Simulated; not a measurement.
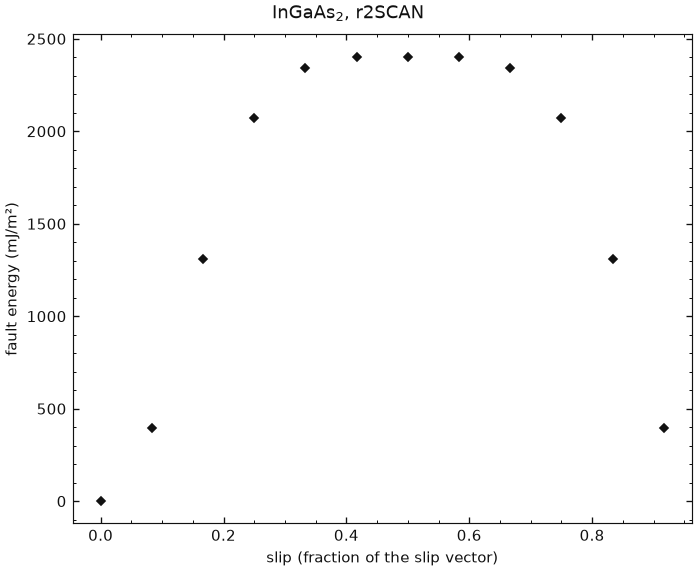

The picture above shows the fault energy against slip for InGaAs₂, space group P-4m2 (No. 115).

Structure:
```
CELL_PARAMETERS angstrom
-4.22500 0.00000 0.00000
0.00000 -4.22500 0.00000
0.00000 0.00000 11.92430
ATOMIC_POSITIONS crystal
In 0.00000 0.00000 0.93290
In 0.00000 0.00000 0.43290
Ga 0.50000 0.50000 0.68290
Ga 0.50000 0.50000 0.18290
As 0.50000 0.00000 0.06714
As 0.50000 0.00000 0.56714
As 0.00000 0.50000 0.79866
As 0.00000 0.50000 0.29866
```

Computed with an electronic-structure code: rigid slide of a crystal across a plane by tilting cell vector c, one fault a cell, unrelaxed, by plane-wave density functional theory with PAW datasets, free energies less that of the undisturbed cell; scalar-relativistic. Level: r2SCAN, no spin polarisation.

```json
{"setting": "wave cutoff", "value": "500 eV"}
{"setting": "k mesh", "value": "8×8×3"}
{"setting": "occupations", "value": "Gaussian"}
{"setting": "smearing width", "value": "0.03 eV"}
{"setting": "k shift", "value": "(0, 0, 0) (mesh steps)"}
{"setting": "start", "value": "as given"}
{"setting": "height of the cut", "value": "0 (fraction of cell vector c)"}
{"setting": "slip vector", "value": "(1, -1) (multiples of cell vectors a and b)"}
```

The points at slip 0.5833, 0.6667, 0.75, 0.8333 and 0.9167 follow from computed ones by symmetry.

From this curve and the settings, what does the calculation give for the shear traction and gap on the k mesh at the same points?

The shear traction goes from 0.00 GPa at slip 0.0000 to −15.05 GPa at 0.9167, not monotonically, with a high of 19.06 GPa at 0.1667 and a low of −19.06 GPa at 0.8333. The gap on the k mesh is closed at 5 of the 12 points and is largest, 0.120 eV, at 0.1667.

```
slip (fraction of the slip vector)  shear traction (GPa)  gap on the k mesh (eV)
                            0.0000                  0.00                   0.062
                            0.0833                 15.05                   0.080
                            0.1667                 19.06                   0.120
                            0.2500                 10.22                   0.102
                            0.3333                  2.05                   0.000
                            0.4167                  0.33                   0.000
                            0.5000                  0.02                   0.000
                            0.5833                 -0.33                   0.000
                            0.6667                 -2.05                   0.000
                            0.7500                -10.22                   0.102
                            0.8333                -19.06                   0.120
                            0.9167                -15.05                   0.080
```

Caveats: narrow smearing for a metal; odd k mesh can miss points on the zone edge; reference crystal is not relaxed.

Time and hardware: 7 of the runs behind this (r2SCAN single point; inputs of 8 atoms) took 32 to 91 s of wall time each (median 83 s), on 2 threads of Intel Xeon Platinum 8488C (Sapphire Rapids). Launch command: `dft run input.yaml --threads 2 --pin off --max-ram 5120MiB --backend cpu --events-out ev --progress --plain --runs-dir out`. The hosts were shared, and the program was a development build.
